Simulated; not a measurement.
Band-structure calculation, with input and output: TaCuN2 (part 1 of 2)

- system: TaCuN2 (R-3m, 4 atoms in the cell)
- method: DFT, HSE06, plane waves, PAW, no spin polarisation (unnamed code)

The structure derives from an entry of the Crystallography Open Database. The geometry comes from this level: r2SCAN (a point of a series of strains). It belongs to a series of runs on one base structure; here: hydrostatic strain -4.8%. Figures and captions count atoms from 1; the log counts them from 0 in places.

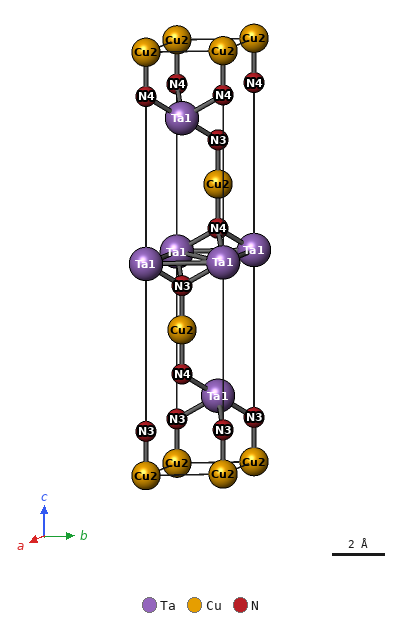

*The input geometry (ball-and-stick view of the cell 3 times as large as that of the calculation, set on its symmetry axes, seen slightly off an axis; atoms are numbered from 1 in the order of the input). An atom can appear more than once, as a periodic image.*

The input:
```yaml
crystal:
  lattice:
    - [1.4937662315, 0.8624263359, 5.5148031579]
    - [-1.4937662315, 0.8624263359, 5.5148031579]
    - [0.0, -1.7248526717, 5.5148031579]
  atoms:
    - { symbol: Ta, position: [0.5, 0.5, 0.5] }
    - { symbol: Cu, position: [0.0, 0.0, 0.0] }
    - { symbol: "N", position: [0.1044446335, 0.1044446335, 0.1044446335] }
    - { symbol: "N", position: [0.8955553665, 0.8955553665, 0.8955553665] }
kpoints:
  mp_grid: { grid: [6, 6, 6] }
  band_path:
    path:
      - [0.0, 0.0, 0.0]
      - [0.5, 0.5, 0.5]
      - [0.8170293873, 0.1829706127, 0.5]
      - [0.5, -0.1829706127, 0.1829706127]
      - [0.5, 0.0, 0.0]
      - [0.3414853064, -0.3414853064, 0.0]
      - [0.6585146936, 0.0, 0.3414853064]
      - [0.5, 0.0, 0.5]
      - [0.0, 0.0, 0.5]
    npoints: 1
hamiltonian:
  xc: hse06
scf:
  occupations: { method: fixed }
  n_extra_bands: 5
output:
  forces: true
  stress: true
  eigenvalues: true
  write_density: true
  write_potential: true
  elf: true
  volumetric_format: npy
```

Command:
```bash
dft run input.yaml --threads 4 --pin off --max-ram 4608MiB --backend cpu --events-out ev --progress --plain --runs-dir out
```

The program's output:
```
Warning: output.stress: scf.convergence.dr2_threshold = 1e-7 eV (the SCF's general default) is looser than the 4e-10 eV advised for a printed stress (1e-10 eV for each atom of the cell: 4). What an SCF threshold leaves in a stress goes as its square root, and in the free energy as the threshold itself, and one threshold admits the most on a small cell: of the crystals measured, under no hybrid functional and no lock of the moments, on runs that ended without the residual-converged pass, on stresses that held no estimate of that error, the worst erred by over 100 MPa in a component at 1e-7 eV an atom and by under 5 at 1e-10. Set scf.convergence.dr2_threshold to 4e-10 eV or tighter. The threshold is an SCF's pass mark: one that does not reach it within its budget of iterations ends unconverged, or closes short of it on a stop that the run arms, and scf.convergence.dr2_threshold's page says what that costs each kind of run
Warning: output.stress: scf.exx.energy_threshold = 1e-6 eV is looser than the 4e-8 eV advised for a stress under a hybrid functional (1e-8 eV for each atom of the cell: 4). Every SCF of the exchange loop can meet its threshold on dr2 while the loop round them stops early: no threshold on dr2 bounds what that leaves in the stress. Set scf.exx.energy_threshold to 4e-8 eV or tighter. The threshold is the loop's pass mark: a loop that does not reach it within its budget of cycles ends unconverged, and scf.exx.energy_threshold's page has the law
basis.fft_grid_basis auto: the FFT boxes are laid along the combinations [[1, -1, 0], [0, 1, 0], [0, -1, 1]] of the cell's own vectors, 2.988, 5.778 and 2.988 Å long. The dense box has 20×40×20 points. Along the cell's own vectors, as sized, it would have 40×40×40, 4.00 times as many. Of the 12 symmetry operations that the crystal satisfies within crystal.symmetry.tolerance (time reversal apart; of a slab, those that keep its plane) the dense box along the cell's own vectors carries 12, and the one as laid loses 8 of those. basis.fft_grid_basis: typed keeps the cell's own vectors: state it where this run's energies or levels are differenced outside the engine with another run's, or held beside a run that keeps those vectors. Those combinations have planes normal to reciprocal vector 3, as the cell's own vectors have. Each planar average written beside output.write_density, output.write_potential has a row for each plane of the box: 20. The volumetric files lie along those combinations, not along the cell's own vectors: a cube or XSF file states them, and fields.json those of NumPy files.
scf.n_extra_bands = 5 over 21 filled bands (N_el = 42.0): the run solves 26 bands
Engine: dft, x86_64-unknown-linux-gnu
Pseudopotentials: kind: paw
Pseudopotential: Ta, paw, valence charge 13, recommended cutoff 420 eV (normal), Ta.paw
Pseudopotential: Cu, paw, valence charge 19, recommended cutoff 420 eV (normal), Cu.paw
Pseudopotential: N, paw, valence charge 5, recommended cutoff 420 eV (normal), N.paw
Functional definition: HSE06
  parameter a = 0.25
  parameter omega = 0.11/bohr
  exchange = pbe_x - a*pbe_x_sr(omega) + a*exact_x_sr(omega)
  correlation = pbe_c
davidson cushion auto → on  (no smearing: the cushion is to keep the highest requested band from converging to the state above it; pin scf.eigensolver.cushion to override)
Crystal: 4 atoms, lattice volume = 42.627 Å³
Basis set: ecut = 420 eV, 799 PW (Γ), FFT grids on a1−a2, a2, −a2+a3, exchange–correlation on 40×80×40 points (8 copies of the dense FFT grid, shifted against one another)
Bands: 26, of which v1, the nominal top of the filled ones, is band 21 counted from 1 (20 counted from 0)
Symmetry: 12 space group operations
Space group: R-3m (ITA 166), of the structure as read, at distance tolerance 3.5e-5 Å
k-points: 32 of 216
Non-local potential: Ta, projectors of the file, l = 0: 3, l = 1: 2, l = 2: 2, l = 3: 1
Non-local potential: Cu, projectors of the file, l = 0: 3, l = 1: 2, l = 2: 3, l = 3: 1
Non-local potential: N, projectors of the file, l = 0: 2, l = 1: 2, l = 2: 1
PAW form: soft (Blöchl's): semilocal exchange-correlation on the pseudo side does not see the compensation charge
PAW frozen core: Ta, regenerated for the run's functional, and the local potential with it (the file was generated under x = pbe(κ = 0.804, μ = 0.2195149727645171), c = pbe(β = 0.06672455060314922))
PAW frozen core: Cu, regenerated for the run's functional, and the local potential with it (the file was generated under x = pbe(κ = 0.804, μ = 0.2195149727645171), c = pbe(β = 0.06672455060314922))
PAW frozen core: N, regenerated for the run's functional, and the local potential with it (the file was generated under x = pbe(κ = 0.804, μ = 0.2195149727645171), c = pbe(β = 0.06672455060314922))
PAW one-centre angular grid: Ta, 590 points (default); XC on 64 Gauss nodes
PAW one-centre angular grid: Cu, 590 points (default); XC on 64 Gauss nodes
PAW one-centre angular grid: N, 110 points (default); XC on 64 Gauss nodes
Initial density: superposition of atomic densities (neutral atoms: chi_scale 0, normalization atom), corrected by the library's trained network
Initial wavefunctions: pseudopotential atomic-orbital guess
Functional: x = pbe(κ = 0.804, μ = 0.2195149727645171), c = pbe(β = 0.06672455060314922), warm-up for x = pbe(κ = 0.804, μ = 0.2195149727645171) + 0.25 (exact − pbe) at short range (hse, ω = 0.20786987370883472 Å⁻¹), c = pbe(β = 0.06672455060314922); HSE06 as pw.x's `hse` composes it (authors' and Libxc's form: `xc: wpbeh`)
SCF iter   1: F=—  HF=-17326.485918 eV  |F-HF|=—  |Δ(HF+E_count)|=         —  Δρ=1.02e-2  dr2=7.09e-2  ethr=1.77e-3  ⟨swp⟩=7.3  Hψ=3729  notcnv=0
preconditioner: auto → none  [insulator: Δε(μ)=0.315 eV  Ē_g=9.773 eV  n_scr=16 (ndim 8)  ℏωp=29.0 eV  f_vac=0.000]
SCF iter   2: F=—  HF=-17326.517154 eV  |F-HF|=—  |Δ(HF+E_count)|=   3.12e-2  Δρ=2.43e-2  dr2=2.88e-1  ethr=1.69e-4  ⟨swp⟩=3.8  Hψ=2370  notcnv=0  defer=1
SCF iter   3: F=—  HF=-17326.475756 eV  |F-HF|=—  |Δ(HF+E_count)|=   4.14e-2  Δρ=5.86e-3  dr2=9.37e-3  ethr=1.69e-4  ⟨swp⟩=3.0  Hψ=2234  notcnv=0  defer=1
iter 4 solved again at ethr=8.44e-7 eV; its pass at ethr=2.23e-5 eV (dr2=3.55e-4 eV) is discarded
SCF iter   4: F=—  HF=-17326.474139 eV  |F-HF|=—  |Δ(HF+E_count)|=   1.62e-3  Δρ=1.19e-3  dr2=3.41e-4  ethr=8.44e-7  ⟨swp⟩=3.2  Hψ=3992  notcnv=0
SCF iter   5: F=—  HF=-17326.474157 eV  |F-HF|=—  |Δ(HF+E_count)|=   1.82e-5  Δρ=2.74e-4  dr2=1.82e-5  ethr=8.13e-7  ⟨swp⟩=3.0  Hψ=2075  notcnv=0
SCF iter   6: F=-17326.474160 eV  HF=-17326.474160 eV  |F-HF|=1.88e-7  |Δ(HF+E_count)|=   3.63e-6  Δρ=7.14e-5  dr2=1.31e-6  ethr=4.34e-8  ⟨swp⟩=3.0  Hψ=2206  notcnv=0
SCF 1 stopped early in 6 iterations: F = -17326.474160 eV  dr2 = 1.31e-6
  greatest PAW one-centre occupation: 1.000 electrons in one spin orbital (limit 2), on the Cu atom at site 1 (counted from 0), in its partial waves of l = 0
Initial density: handed on by an earlier stage of this run
Initial wavefunctions: those handed on with the density
Functional: x = pbe(κ = 0.804, μ = 0.2195149727645171) + 0.25 (exact − pbe) at short range (hse, ω = 0.20786987370883472 Å⁻¹), c = pbe(β = 0.06672455060314922); HSE06 as pw.x's `hse` composes it (authors' and Libxc's form: `xc: wpbeh`)
Exchange kernel: α = 0.2500, screened, ω = 0.2079 Å⁻¹, Wigner–Seitz truncation, v(0) = 1042.5146 eV·Å³, q-mesh 6×6×6, nearest image of the exchange supercell L = 17.93 Å, pair-density grid 18×40×18, without the augmentation charges, whose exchange is taken in its separable form by FFT convolution over the k-point mesh (the finest that the files' search goes to), smooth part of the exact exchange by density-matrix convolution
Frozen-core exchange: fock
SCF iter   1: F=—  HF=-17326.332879 eV  |F-HF|=—  |Δ(HF+E_count)|=         —  Δρ=4.38e-2  dr2=7.26e-1  ethr=3.13e-8  ⟨swp⟩=9.0  Hψ=5765  notcnv=0
preconditioner: auto → none  [insulator: Δε(μ)=1.424 eV  Ē_g=11.934 eV  n_scr=16 (ndim 8)  ℏωp=29.0 eV  f_vac=0.000]
SCF iter   2: F=—  HF=-17326.474724 eV  |F-HF|=—  |Δ(HF+E_count)|=   1.42e-1  Δρ=6.03e-2  dr2=1.44e0  ethr=3.13e-8  ⟨swp⟩=7.0  Hψ=5159  notcnv=0  recentre
SCF iter   3: F=—  HF=-17326.201422 eV  |F-HF|=—  |Δ(HF+E_count)|=   2.73e-1  Δρ=1.27e-2  dr2=5.68e-2  ethr=3.13e-8  ⟨swp⟩=6.9  Hψ=4805  notcnv=0
SCF iter   4: F=—  HF=-17326.214141 eV  |F-HF|=—  |Δ(HF+E_count)|=   1.27e-2  Δρ=3.59e-3  dr2=7.19e-3  ethr=3.13e-8  ⟨swp⟩=5.7  Hψ=4081  notcnv=0
SCF iter   5: F=—  HF=-17326.213007 eV  |F-HF|=—  |Δ(HF+E_count)|=   1.13e-3  Δρ=1.64e-3  dr2=1.31e-3  ethr=3.13e-8  ⟨swp⟩=5.0  Hψ=3663  notcnv=0
SCF iter   6: F=—  HF=-17326.214362 eV  |F-HF|=—  |Δ(HF+E_count)|=   1.35e-3  Δρ=2.09e-3  dr2=1.45e-3  ethr=3.13e-8  ⟨swp⟩=4.7  Hψ=3207  notcnv=0
SCF iter   7: F=—  HF=-17326.214072 eV  |F-HF|=—  |Δ(HF+E_count)|=   2.90e-4  Δρ=5.76e-4  dr2=2.07e-4  ethr=3.13e-8  ⟨swp⟩=4.0  Hψ=2978  notcnv=0
SCF iter   8: F=-17326.214033 eV  HF=-17326.214039 eV  |F-HF|=6.05e-6  |Δ(HF+E_count)|=   3.35e-5  Δρ=1.39e-4  dr2=1.03e-5  ethr=3.13e-8  ⟨swp⟩=3.5  Hψ=2403  notcnv=0
SCF 2 stopped early in 8 iterations: F = -17326.214033 eV  dr2 = 1.03e-5
  Residual-converged pass: ⟨swp⟩=4.0  Hψ=2467  notcnv=0  max |occ|·‖R‖ = 6.6e-6 eV (tolerance 6.7e-6 eV)  dr2=1.03e-5  dr2_onsite=1.56e-6  max |Δocc| = 0.0e0
hybrid outer 1: dexx = +2.562e-2 eV, tail = 1.09e-4 eV
Exchange kernel: α = 0.2500, screened, ω = 0.2079 Å⁻¹, Wigner–Seitz truncation, v(0) = 1042.5146 eV·Å³, q-mesh 6×6×6, nearest image of the exchange supercell L = 17.93 Å, pair-density grid 18×40×18, without the augmentation charges, whose exchange is taken in its separable form by FFT convolution over the k-point mesh (the finest that the files' search goes to), smooth part of the exact exchange by density-matrix convolution
Frozen-core exchange: fock
SCF iter   1: F=—  HF=-17326.213906 eV  |F-HF|=—  |Δ(HF+E_count)|=         —  Δρ=1.00e-4  dr2=8.33e-6  ethr=1.29e-6  ⟨swp⟩=3.1  Hψ=1912  notcnv=0
preconditioner: auto → none  [insulator: Δε(μ)=1.230 eV  Ē_g=11.572 eV  n_scr=16 (ndim 8)  ℏωp=29.0 eV  f_vac=0.000]
SCF iter   2: F=—  HF=-17326.213906 eV  |F-HF|=—  |Δ(HF+E_count)|=   6.75e-8  Δρ=3.62e-5  dr2=3.84e-7  ethr=1.56e-8  ⟨swp⟩=4.0  Hψ=2608  notcnv=0
SCF iter   3: F=—  HF=-17326.213907 eV  |F-HF|=—  |Δ(HF+E_count)|=   8.15e-7  Δρ=1.64e-5  dr2=6.66e-8  ethr=5.39e-10  ⟨swp⟩=4.2  Hψ=2492  notcnv=0  defer=9
SCF iter   4: F=—  HF=-17326.213907 eV  |F-HF|=—  |Δ(HF+E_count)|=   1.54e-8  Δρ=2.83e-6  dr2=2.41e-9  ethr=1.21e-10  ⟨swp⟩=3.0  Hψ=1995  notcnv=0
SCF iter   5: F=-17326.213907 eV  HF=-17326.213907 eV  |F-HF|=5.20e-9  |Δ(HF+E_count)|=   9.77e-9  Δρ=3.36e-6  dr2=3.04e-9  ethr=3.38e-12  ⟨swp⟩=5.1  Hψ=2676  notcnv=0  defer=17
SCF 3 converged in 5 iterations: F = -17326.213907 eV  dr2 = 3.04e-9
  Residual-converged pass: ⟨swp⟩=3.0  Hψ=2242  notcnv=0  max |occ|·‖R‖ = 3.8e-7 eV (tolerance 3.9e-7 eV)  dr2=3.04e-9  dr2_onsite=2.71e-9  max |Δocc| = 0.0e0
hybrid outer 2: dexx = +1.280e-6 eV, tail = 7.01e-8 eV, Δε = 7.10e-3 eV (about 2.43e-4 eV left of the loop's levels), ΔF = 1.93e-2 eV/Å (tail 2.91e-3)
Exchange kernel: α = 0.2500, screened, ω = 0.2079 Å⁻¹, Wigner–Seitz truncation, v(0) = 1042.5146 eV·Å³, q-mesh 6×6×6, nearest image of the exchange supercell L = 17.93 Å, pair-density grid 18×40×18, without the augmentation charges, whose exchange is taken in its separable form by FFT convolution over the k-point mesh (the finest that the files' search goes to), smooth part of the exact exchange by density-matrix convolution
Frozen-core exchange: fock
SCF iter   1: F=—  HF=-17326.213907 eV  |F-HF|=—  |Δ(HF+E_count)|=         —  Δρ=6.61e-6  dr2=1.26e-8  ethr=8.35e-10  ⟨swp⟩=4.1  Hψ=1943  notcnv=0
preconditioner: auto → none  [insulator: Δε(μ)=1.229 eV  Ē_g=11.571 eV  n_scr=16 (ndim 8)  ℏωp=29.0 eV  f_vac=0.000]
SCF iter   2: F=-17326.213907 eV  HF=-17326.213907 eV  |F-HF|=3.09e-10  |Δ(HF+E_count)|=   3.13e-9  Δρ=9.82e-7  dr2=4.34e-10  ethr=2.92e-11  ⟨swp⟩=3.1  Hψ=2141  notcnv=0
SCF 4 converged in 2 iterations: F = -17326.213907 eV  dr2 = 4.34e-10
  Residual-converged pass: ⟨swp⟩=3.1  Hψ=2353  notcnv=0  max |occ|·‖R‖ = 3.8e-7 eV (tolerance 3.9e-7 eV)  dr2=4.39e-10  dr2_onsite=1.06e-10  max |Δocc| = 0.0e0
```

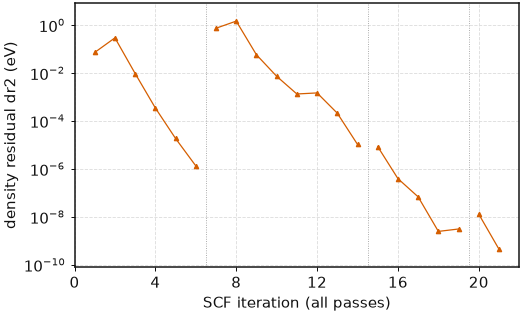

*Convergence of the self-consistent field: density residual dr2 against the SCF iteration. The run starts with a semilocal functional; after that each stretch between dotted lines is one SCF of the hybrid functional between two exact rebuilds of the exchange operator by the outer loop. Early passes are stopped at a loose threshold.*

The passes take 6, 8, 5 and 2 iterations.

```
hybrid outer 3: dexx = +9.702e-10 eV, tail = 1.10e-9 eV, Δε = 2.67e-4 eV (about 5.43e-5 eV left of the loop's levels), ΔF = 2.21e-4 eV/Å (tail 2.51e-4)
NSCF: frozen V_eff on 9 k-points
hybrid SCF converged: 3 outer / 15 inner (+6 warm-up), last move |dexx| = 9.70e-10 eV, tail = 1.10e-9 eV
Stability not checked: this state was not tested for a lower state beside it, because the functional holds exact exchange (a hybrid, or Hartree-Fock), whose exchange loop this test does not read (fock_operator; see scf.lower_state_search)
Free energy (F): -17326.213907 eV
Frozen-core exchange: fock
Harris-Foulkes:  -17326.213907 eV  (|F-HF|=3.09e-10)
Internal energy: -17326.213907 eV  (E = F + TS)
E sigma→0 (E₀):  -17326.213907 eV
Fermi energy:    15.081511 eV
--- Per-component energies (eV) ---
  E_band       = -568.249566
  E_kinetic    = 942.691963
  E_local      = -5760.263500  (includes V_loc(G=0)·N_el)
  E_nonlocal   = 509.448470
  E_hartree    = 2476.221058
  E_xc         = -345.741138
  E_vxc        = -379.494903  (∫ρ·V_xc dr)
  E_exx        = -173.566056  (= α·E_x^exact, valence–valence)
  E_paw        = -10235.623035  (= ΣΔE_a)
  E_vpaw       = -485.941169  (= ΣTr[D̂ρ^β])
  E_aug_tail   = 0.000619  (compensation charges beyond the density's cutoff)
  E_ewald      = -4735.759743
  E_core_change = -3.622545  (= ΣΔE_core)
  E_smearing   = -0.000000  (= −TS)
  E_closure    = 0.000000  (closes the sum)
  Σ components = -17326.213907   (vs F -17326.213907, Δ=3.64e-12)
--- Forces (eV/Å), atoms counted from 1 ---
  atom   1  Ta     0.00000000     0.00000000     0.00000000
  atom   2  Cu     0.00000000    -0.00000000    -0.00000000
  atom   3  N      0.00000000     0.00000000     0.46225926
  atom   4  N      0.00000000    -0.00000000    -0.46225926
  max |Σ_I F_I| component: 2.78e-17 eV/Å
--- Stress (GPa, compression-positive) ---
       40.853761       0.000000       0.000000
        0.000000      40.853761       0.000000
        0.000000       0.000000      55.484953
  P = ⅓ Tr σ = 45.7308 GPa (457.308 kbar)
--- Band table (eV; the first three rows and the last of 32) ---
```

The HSE06 single point behind this (4 atoms in its input) took 75 s (wall time) on 4 threads of Intel Xeon Platinum 8488C (Sapphire Rapids), with a peak memory of 2.1 GiB. The host was shared, so the time is rough. The unnamed code was a development build.
